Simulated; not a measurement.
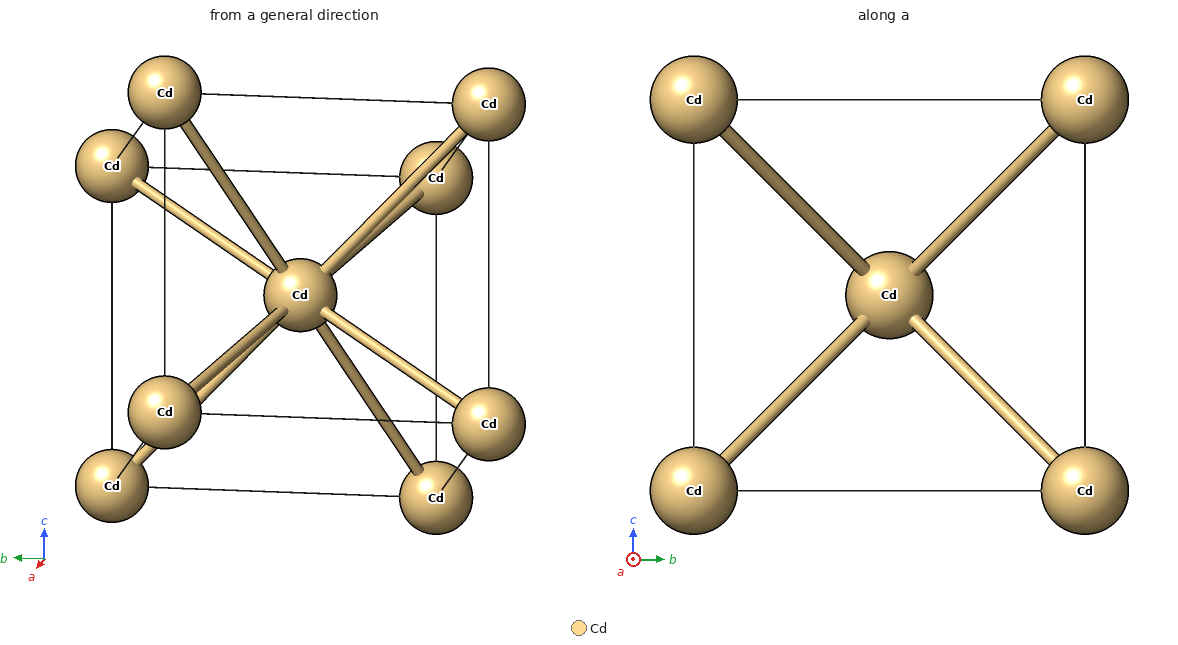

Ball-and-stick drawing of the structure, looking from a general direction and along the a axis. The box is the conventional unit cell; atoms on or close to its faces, edges and corners are drawn wherever they repeat.

Cell parameters: a = 3.450 Å, b = 3.450 Å, c = 3.450 Å, α = 90.00°, β = 90.00°, γ = 90.00°.

Sticks mark Cd–Cd up to 3.35 Å (cut-off distances).

### What is the number of atoms per cell?

2 (cadmium), counting shared atoms by their share.

### Which Bravais lattice does it have?

Body-centred cubic.

### What is the Hermann-Mauguin symbol of the space group?

Im-3m (No. 229), with Cd on 2a.

### Which prototype does it follow?

Body-centred cubic (W type).

### What extended units do the bonds make?

The bonds build a three-dimensional framework.

The structure comes from a structure listed in the Materials Project. The cell was then strained or its atoms displaced on purpose. The program was used for an electronic-structure calculation on it.

At this level of theory the cell isn't at rest (compressed, at 7 GPa), so its distances can differ from those at equilibrium, the more so the softer the solid.

Cost: the PBE single point behind this took 2.2 s on one thread of Arm Neoverse V2. Command: `dft run input.yaml --threads 1 --pin off --max-ram 2560MiB --backend cpu --events-out ev --progress --plain --runs-dir out`. The host was shared, so the time is rough. The program was a development build.
